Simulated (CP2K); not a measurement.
## TiNi: 6 runs along one coordinate

System: TiNi (P4/mmm, 2 atoms in the cell).
Method: Kohn-Sham DFT of a periodic cell, PBEsol, GTH-PBE with UZH-TZVP basis (short-range sets on d metals), spin-polarised (CP2K 2026.2).

The 6 runs differ only in the geometry, by an even scaling of the cell at fixed fractional positions. The structure derives from a Materials Project entry.

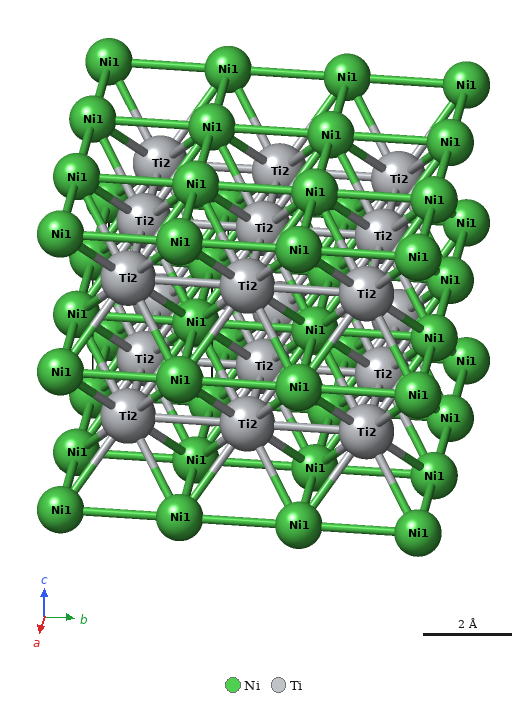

Figure 1. The structure of run 4 (ball-and-stick view of the cell of the calculation, repeated 3 × 3 × 2, seen at an oblique angle; atoms are numbered from 1 in the order of the input). An atom can appear more than once, as a periodic image.

**Input of run 4**
```
&GLOBAL
  PROJECT tini_eos
  RUN_TYPE ENERGY_FORCE
  PRINT_LEVEL LOW
&END GLOBAL
&FORCE_EVAL
  METHOD QS
  STRESS_TENSOR ANALYTICAL
  &DFT
    BASIS_SET_FILE_NAME BASIS_MOLOPT_UCL
    POTENTIAL_FILE_NAME GTH_POTENTIALS
    UKS T
    MULTIPLICITY 3
    WFN_RESTART_FILE_NAME previous-RESTART.kp
    &MGRID
      CUTOFF 600
      REL_CUTOFF 60
      NGRIDS 5
    &END MGRID
    &QS
      METHOD GPW
      EPS_DEFAULT 1.0E-10
    &END QS
    &KPOINTS
      SCHEME MONKHORST-PACK 10 10 8
      GAMMA_CENTERED T
      SYMMETRY T
      SYMMETRY_BACKEND SPGLIB
    &END KPOINTS
    &SCF
      SCF_GUESS RESTART
      EPS_SCF 1.0E-6
      MAX_SCF 150
      ADDED_MOS 16 18
      CHOLESKY OFF
      EPS_EIGVAL 1.0E-7
      &DIAGONALIZATION ON
        ALGORITHM STANDARD
      &END DIAGONALIZATION
      &MIXING ON
        METHOD PULAY_MIXING
        ALPHA 0.4
        BETA 1.5
        NBUFFER 6
      &END MIXING
      &SMEAR ON
        METHOD FERMI_DIRAC
        ELECTRONIC_TEMPERATURE [K] 580.226
      &END SMEAR
    &END SCF
    &XC
      &XC_FUNCTIONAL
        &PBE
          PARAMETRIZATION PBESOL
        &END PBE
      &END XC_FUNCTIONAL
    &END XC
    &PRINT
      &KPOINTS ON
      &END KPOINTS
      &MULLIKEN ON
      &END MULLIKEN
      &MO ON
        ENERGIES T
        OCCUPATION_NUMBERS T
        &EACH
          QS_SCF 0
        &END EACH
        ADD_LAST NUMERIC
      &END MO
    &END PRINT
  &END DFT
  &SUBSYS
    &CELL
      A 2.7539214287 0.0000000000 0.0000000000
      B 0.0000000000 2.7539214287 0.0000000000
      C 0.0000000000 0.0000000000 3.6051286382
      PERIODIC XYZ
    &END CELL
    &COORD
      Ni  0.0000000000 0.0000000000 0.0000000000
      Ti  1.3769607144 1.3769607144 1.8025643191
    &END COORD
    &KIND Ni
      BASIS_SET TZVP-MOLOPT-SR-GTH-q18
      POTENTIAL GTH-PBE-q18
      MAGNETIZATION 1.0
    &END KIND
    &KIND Ti
      BASIS_SET TZVP-MOLOPT-SR-GTH-q12
      POTENTIAL GTH-PBE-q12
      MAGNETIZATION 1.0
    &END KIND
    &PRINT
      &ATOMIC_COORDINATES ON
      &END ATOMIC_COORDINATES
      &CELL ON
      &END CELL
    &END PRINT
  &END SUBSYS
  &PRINT
    &FORCES ON
    &END FORCES
    &STRESS_TENSOR ON
    &END STRESS_TENSOR
  &END PRINT
&END FORCE_EVAL
```

Command:
```bash
OMP_NUM_THREADS=1 cp2k.psmp -i tini_eos.inp -o tini_eos.out
```

Run 3 differs from it as follows:
```diff
-      A 2.7539214287 0.0000000000 0.0000000000
-      B 0.0000000000 2.7539214287 0.0000000000
-      C 0.0000000000 0.0000000000 3.6051286382
+      A 2.7174413528 0.0000000000 0.0000000000
+      B 0.0000000000 2.7174413528 0.0000000000
+      C 0.0000000000 0.0000000000 3.5573729670
-      Ti  1.3769607144 1.3769607144 1.8025643191
+      Ti  1.3587206764 1.3587206764 1.7786864835
```

**Results, with one run withheld**

```tsv
run	volume per atom (Å³)	free energy per atom, from the lowest run given (meV)	pressure (GPa)
1	12.599	4.51	4.68
2	12.867	0.00	0.78
3	13.135	?	?
4	13.671	22.11	−8.74
5	13.939	38.88	−11.27
6	14.207	59.66	−13.53
```

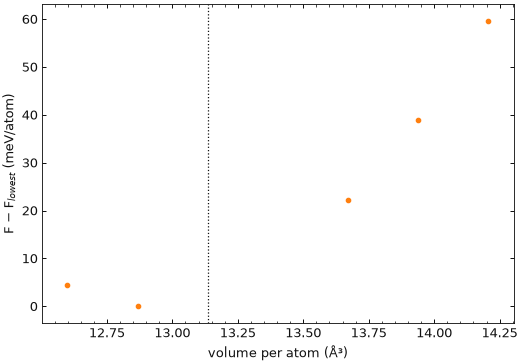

Figure 2. Free energy per atom of the runs given; the dotted line marks run 3.

Estimate the energy of run 3 from the others.

A cubic polynomial in V^(−2/3) (the Birch–Murnaghan form), fitted to the 5 runs given, misses them by at most 0.06 meV per atom. With x = V^(−2/3) − 0.17697 Å⁻², it reads F = 10.669 − 4545.1 x + 4.7234e+05 x² + 1.6754e+06 x³ (meV per atom). At run 3 it gives 1.95 meV per atom, and the run itself gives 2.48. The slope of the fit gives a pressure −dF/dV of −2.92 GPa there, and the run prints −2.78 GPa. The two needn't agree exactly: the fit is approximate, and the printed stress is taken on a finite basis. The fit has its minimum at 12.915 Å³ per atom, where V d²F/dV² gives 180 GPa. Cell shape and fractional positions are held, so this is the stiffness under even scaling; the relaxed bulk modulus wasn't computed. The fit misses that run by 0.53 meV per atom.

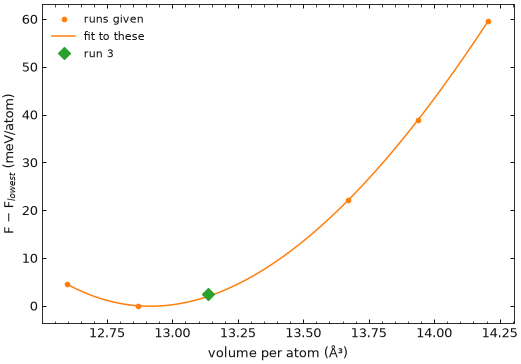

Figure 3. The fit and the withheld run.

**Some lines of the output (run 3)**
```
[...]
 CELL| Volume [angstrom^3]:                                            26.269376
 CELL_REF| Volume [angstrom^3]:                                        26.269376
                        Smear method:                                FERMI_DIRAC
  Step     Update method      Time    Convergence         Total energy    Change
  Fermi energy:                                                 0.46268018837121
  Total energy:                                              -227.22673055310227
  Total energy (extrapolated to T->0):                       -227.22635685323314
 MO| E(Fermi):            0.462680 a.u.         12.590168 eV
 MO| Band gap:            0.015571 a.u.          0.423700 eV
```

Cost: 6 timed runs behind this (PBEsol single point; inputs of 2 atoms) took 97 s to 2.9 min of wall time each (median 2 min), on one thread of Arm Neoverse V2. The hosts were shared with other jobs.
